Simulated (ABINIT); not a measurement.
Run report: AlCo, geometry relaxation (part 1 of 2)

System: AlCo (P1, 2 atoms in the cell).
Method: Kohn-Sham DFT of a periodic cell, HCTH407, DFT+U, JTH PAW LDA v2.0 (ABINIT 10.8.3).

The structure derives from a Materials Project entry. The run did not end well.

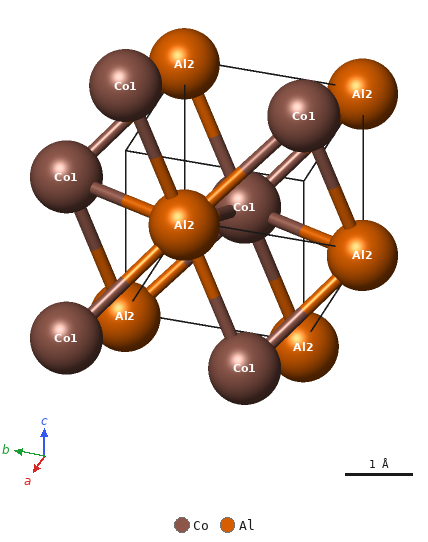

**Figure 1.** The starting structure (ball-and-stick view of the cell of the calculation, seen at an oblique angle; bonded neighbours outside the cell are drawn too; atoms are numbered from 1 in the order of the input).

## The input
```
# Pseudopotentials
pp_dirpath "./"
pseudos "Co.LDA_PW-JTH.xml, Al.LDA_PW-JTH.xml"

# Structure
acell 3*1.0 Angstrom
rprim
     2.8194032100     0.0000000000     0.0000000000
     0.0000000000     2.8194032100     0.0000000000
     0.0000000000     0.0000000000     2.8194032100
ntypat 2
znucl 27 13
natom 2
typat 1 2
xcart
     2.6866734440     2.6502199528     2.4682828270
     0.3659414769    -0.0999886975     0.0788635743
chkprim 0
chksymtnons 0
tolsym 1.0e-6

# Plane-wave basis
ecut 7.5
pawecutdg 15.0

# k points
kptopt 2
ngkpt 6 6 6
nshiftk 1
shiftk 0.0 0.0 0.0

# Exchange and correlation
ixc 27

# Bands and occupations
nband 14
occopt 7
tsmear 0.00073499

# DFT+U
usepawu 1
lpawu 2 -1
upawu 1.0 0.0 eV
jpawu 0.0 0.0 eV
usedmatpu 10
dmatpawu
    1.00000   0.00000   0.00000   0.00000   0.00000
    0.00000   1.00000   0.00000   0.00000   0.00000
    0.00000   0.00000   0.50000   0.00000   0.00000
    0.00000   0.00000   0.00000   1.00000   0.00000
    0.00000   0.00000   0.00000   0.00000   0.00000

# Spin
nsym 1

# SCF cycle
nstep 100
tolvrs 1.0e-12
nline 3
nnsclo 2

# Output
iomode 3
prtwf 0
prtden 0
prteig 0
prtebands 0
enunit 1

# Relaxation
ionmov 2
ntime 60
tolmxf 0.0001
optcell 2
dilatmx 1.15
ecutsm 0.5
```

Run as:
```bash
abinit run.abi > log 2>&1
```

## The program's output
```
.Version 10.8.3 of ABINIT
 Symmetries : space group P1 (#  1); Bravais aP (primitive triclinic)
================================================================================
 Values of the parameters that define the memory need of the present run
     intxc =       0    ionmov =       2      iscf =       7    lmnmax =      18
     lnmax =       6     mgfft =      16  mpssoang =       3    mqgrid =    3001
     natom =       2  nloc_mem =       2    nspden =       1   nspinor =       1
    nsppol =       1      nsym =       1    n1xccc =       1    ntypat =       2
    occopt =       7   xclevel =       2
       mpw =         232          nfft =        4096          nkpt =         112
 PAW method is used; the additional fine FFT grid is defined by:
   mgfftf=        24    nfftf =     13824
================================================================================
================================================================================

--------------------------------------------------------------------------------
------------- Echo of variables that govern the present computation ------------
--------------------------------------------------------------------------------
 -outvars: echo values of preprocessed input variables --------
            acell      1.8897261259E+00  1.8897261259E+00  1.8897261259E+00 Bohr
              amu      5.89332000E+01  2.69815390E+01
          chkprim           0
      chksymtnons           0
          dilatmx      1.15000000E+00
         dmatpawu        1.00000    0.00000    0.00000    0.00000    0.00000
                         0.00000    1.00000    0.00000    0.00000    0.00000
                         0.00000    0.00000    0.50000    0.00000    0.00000
                         0.00000    0.00000    0.00000    1.00000    0.00000
                         0.00000    0.00000    0.00000    0.00000    0.00000
             ecut      7.50000000E+00 Hartree
           ecutsm      5.00000000E-01 Hartree
           enunit           1
           ionmov           2
             iscf           7
                       outvar_i_n : Printing only first  50 k-points.
              ixc          27
                       outvar_i_n : Printing only first  50 k-points.
           kptopt           2
         kptrlatt        6    0    0      0    6    0      0    0    6
          kptrlen      3.19673994E+01
            lpawu           2      -1
            natom           2
            nband          14
            ngfft          16      16      16
          ngfftdg          24      24      24
             nkpt         112
            nline           3
           nnsclo           2
            nstep         100
             nsym           1
            ntime          60
           ntypat           2
                       prtocc : prtvol=0, do not print more k-points.
           occopt           7
          optcell           2
        pawecutdg      1.50000000E+01 Hartree
         pawxcdev           0
           prtden           0
        prtebands           0
           prteig           0
            prtwf           0
            rprim      2.8194032100E+00  0.0000000000E+00  0.0000000000E+00
                       0.0000000000E+00  2.8194032100E+00  0.0000000000E+00
                       0.0000000000E+00  0.0000000000E+00  2.8194032100E+00
          spgroup           1
           tolmxf      1.00000000E-04
           tolsym      1.00000000E-06
           tolvrs      1.00000000E-12
           tsmear      7.34990000E-04 Hartree
            typat      1  2
            upawu      3.67493222E-02  0.00000000E+00 Hartree
        usedmatpu          10
          usepawu           1
           useylm           1
                       outvars : Printing only first  50 k-points.
           xangst      1.4217263587E+00  1.4024360020E+00  1.3061590212E+00
                       1.9364788997E-01 -5.2911740029E-02  4.1732806262E-02
            xcart      2.6866734440E+00  2.6502199528E+00  2.4682828270E+00
                       3.6594147690E-01 -9.9988697500E-02  7.8863574300E-02
             xred      5.0426499966E-01  4.9742299965E-01  4.6327499969E-01
                       6.8683999962E-02 -1.8766999995E-02  1.4801999981E-02
            znucl       27.00000   13.00000

================================================================================

 chkinp: Checking input parameters for consistency.

================================================================================
== DATASET  1 ==================================================================

--- !DatasetInfo
iteration_state: {dtset: 1, }
dimensions: {natom: 2, nkpt: 112, mband: 14, nsppol: 1, nspinor: 1, nspden: 1, mpw: 232, }
cutoff_energies: {ecut:   7.5, pawecutdg:  15.0, }
electrons: {nelect:   2.00000000E+01, charge:   0.00000000E+00, occopt:   7.00000000E+00, tsmear:   7.34990000E-04, }
meta: {optdriver: 0, ionmov: 2, optcell: 2, iscf: 7, paral_kgb: 0, }
...

 Exchange-correlation functional for the present dataset will be:
  GGA: HCTH407 functional - ixc=27
  A.D. Boese, and N.C. Handy, JCP 114, 5497 (2001)

 Real(R)+Recip(G) space primitive vectors, cartesian coordinates (Bohr,Bohr^-1):
 R(1)=  5.3278999  0.0000000  0.0000000  G(1)=  0.1876912  0.0000000  0.0000000
 R(2)=  0.0000000  5.3278999  0.0000000  G(2)=  0.0000000  0.1876912  0.0000000
 R(3)=  0.0000000  0.0000000  5.3278999  G(3)=  0.0000000  0.0000000  0.1876912
 Unit cell volume ucvol=  1.5124052E+02 bohr^3
 Angles (23,13,12)=  9.00000000E+01  9.00000000E+01  9.00000000E+01 degrees

 Coarse grid specifications (used for wave-functions):

 getcut: wavevector=  0.0000  0.0000  0.0000  ngfft=  16  16  16
         ecut(hartree)=      9.919   => boxcut(ratio)=   2.11822

 Fine grid specifications (used for densities):

 getcut: wavevector=  0.0000  0.0000  0.0000  ngfft=  24  24  24
         ecut(hartree)=     19.838   => boxcut(ratio)=   2.24671

 getcut : COMMENT -
  Note that boxcut > 2.2 ; recall that boxcut=Gcut(box)/Gcut(sphere) = 2
  is sufficient for exact treatment of convolution.
  Such a large boxcut is a waste : you could raise ecut
  e.g. ecut=   25.033417 Hartrees makes boxcut=2

--- Pseudopotential description ------------------------------------------------
- pspini: atom type   1  psp file is ./Co.LDA_PW-JTH.xml
 Pseudopotential format is: paw10
 basis_size (lnmax)=  6 (lmn_size= 18), orbitals=   0   0   1   1   2   2
 Spheres core radius: rc_sph= 2.10903434
 Shapefunction is SIN type: shapef(r)=[sin(pi*r/rshp)/(pi*r/rshp)]**2
 Radius for shape functions =  1.60384542
 Compensation charge density is not taken into account in XC energy/potential

- pspini: atom type   2  psp file is ./Al.LDA_PW-JTH.xml
 Pseudopotential format is: paw10
 basis_size (lnmax)=  4 (lmn_size=  8), orbitals=   0   0   1   1
 Spheres core radius: rc_sph= 1.90363307
 Shapefunction is SIN type: shapef(r)=[sin(pi*r/rshp)/(pi*r/rshp)]**2
 Radius for shape functions =  1.60786206
 Compensation charge density is not taken into account in XC energy/potential

   2.00053591E+02                                ecore*ucvol(ha*bohr**3)
--------------------------------------------------------------------------------

 ******************************************
 DFT+U Method used: FLL
 ******************************************

================================================================================

=== [ionmov= 2] Broyden-Fletcher-Goldfarb-Shanno method (forces)
================================================================================

--- Iteration: ( 1/60) Internal Cycle: (1/1)
--------------------------------------------------------------------------------

---SELF-CONSISTENT-FIELD CONVERGENCE--------------------------------------------

--- !BeginCycle
iteration_state: {dtset: 1, itime: 1, icycle: 1, }
solver: {iscf: 7, nstep: 100, nline: 3, wfoptalg: 10, }
tolerances: {tolvrs: 1.00E-12, }
...

     iter   Etot(hartree)      deltaE(h)  residm     vres2
 ETOT  1  -146.69623228376    -1.467E+02 7.521E+00 9.054E+02
 ETOT  2  -145.64673968363     1.049E+00 8.834E-02 2.999E+03
 ETOT  3  -148.08598604849    -2.439E+00 3.405E-02 7.249E+01
 ETOT  4  -148.07990871522     6.077E-03 2.272E-03 3.320E+01
 ETOT  5  -148.09483660858    -1.493E-02 6.323E-04 6.431E+00
 ETOT  6  -148.09494558545    -1.090E-04 1.263E-04 3.058E+00
 ETOT  7  -148.09638956986    -1.444E-03 9.506E-05 1.874E-01
 ETOT  8  -148.09653298524    -1.434E-04 8.246E-05 9.024E-03
 ETOT  9  -148.09651060479     2.238E-05 6.326E-05 5.162E-03
 ETOT 10  -148.09654412216    -3.352E-05 4.531E-05 1.553E-04
 ETOT 11  -148.09597397481     5.701E-04 3.008E-05 3.762E+00
 ETOT 12  -148.09628654794    -3.126E-04 2.030E-05 3.065E+00
 ETOT 13  -148.09627316596     1.338E-05 1.850E-05 3.048E+00
 ETOT 14  -148.09628553055    -1.236E-05 1.801E-05 3.030E+00
 ETOT 15  -148.09628383652     1.694E-06 1.721E-05 3.032E+00
 ETOT 16  -148.09629020290    -6.366E-06 1.614E-05 3.024E+00
 ETOT 17  -148.09627886335     1.134E-05 1.562E-05 3.038E+00
 ETOT 18  -148.09627252920     6.334E-06 1.859E-05 3.045E+00
 ETOT 19  -148.09351409965     2.758E-03 1.813E-05 5.511E+00
 ETOT 20  -148.09842227719    -4.908E-03 2.681E-05 9.901E-02
 ETOT 21  -148.09842144724     8.299E-07 2.133E-05 1.056E-02
 ETOT 22  -148.09842344471    -1.997E-06 2.342E-05 1.324E-03
 ETOT 23  -148.09842359014    -1.454E-07 2.534E-05 1.019E-04
 ETOT 24  -148.09842360367    -1.353E-08 2.669E-05 5.018E-06
 ETOT 25  -148.09842360362     4.812E-11 2.740E-05 1.191E-06
 ETOT 26  -148.09842360407    -4.473E-10 2.743E-05 3.262E-08
 ETOT 27  -148.09842360407    -2.387E-12 2.678E-05 1.736E-09
 ETOT 28  -148.09842360407     6.537E-13 2.551E-05 2.312E-10
 ETOT 29  -148.09842360407    -4.547E-13 2.375E-05 2.054E-11
 ETOT 30  -148.09842360407    -5.684E-14 2.164E-05 2.026E-12
 ETOT 31  -148.09842360407    -3.695E-13 1.934E-05 1.636E-13

 At SCF step   31       vres2   =  1.64E-13 < tolvrs=  1.00E-12 =>converged.

 Cartesian components of stress tensor (hartree/bohr^3)
  sigma(1 1)= -1.26527364E-03  sigma(3 2)=  4.76485723E-05
  sigma(2 2)= -1.30883220E-03  sigma(3 1)= -1.40106985E-04
  sigma(3 3)= -1.27871311E-03  sigma(2 1)=  5.31223045E-05

--- !ResultsGS
iteration_state: {dtset: 1, itime: 1, icycle: 1, }
comment   : Summary of ground state results
lattice_vectors:
- [  5.3278999,   0.0000000,   0.0000000, ]
- [  0.0000000,   5.3278999,   0.0000000, ]
- [  0.0000000,   0.0000000,   5.3278999, ]
lattice_lengths: [   5.32790,    5.32790,    5.32790, ]
lattice_angles: [ 90.000,  90.000,  90.000, ] # degrees, (23, 13, 12)
lattice_volume:   1.5124052E+02
convergence: {deltae: -3.695E-13, res2:  1.636E-13, residm:  1.934E-05, diffor: null, }
etotal    :  -1.48098424E+02
entropy   :   0.00000000E+00
fermie    :   4.73612396E-01
cartesian_stress_tensor: # hartree/bohr^3
- [ -1.26527364E-03,   5.31223045E-05,  -1.40106985E-04, ]
- [  5.31223045E-05,  -1.30883220E-03,   4.76485723E-05, ]
- [ -1.40106985E-04,   4.76485723E-05,  -1.27871311E-03, ]
pressure_GPa:   3.7785E+01
xred      :
- [  5.0426E-01,   4.9742E-01,   4.6327E-01, Co]
- [  6.8684E-02,  -1.8767E-02,   1.4802E-02, Al]
cartesian_forces: # hartree/bohr
- [  2.89082216E-02,  -8.35869287E-03,   2.43915902E-02, ]
- [ -2.89082216E-02,   8.35869287E-03,  -2.43915902E-02, ]
force_length_stats: {min:   3.87363227E-02, max:   3.87363227E-02, mean:   3.87363227E-02, }
...

 Integrated electronic density in atomic spheres:
 ------------------------------------------------
 Atom  Sphere_radius  Integrated_density
    1        2.10903         16.09223233
    2        1.90363          0.84202496

 ---------- DFT+U DATA ---------------------------------------------------

 ====== For Atom     1, occupations for correlated orbitals. lpawu =   2

 == Occupation matrix for correlated orbitals:

 Up component only...
     0.85979    0.00339   -0.00066   -0.00086    0.00000
     0.00339    0.85967    0.00023   -0.00107   -0.00041
    -0.00066    0.00023    0.66300   -0.00127    0.00311
    -0.00086   -0.00107   -0.00127    0.86012   -0.00225
     0.00000   -0.00041    0.00311   -0.00225    0.66483

---OUTPUT-----------------------------------------------------------------------
```
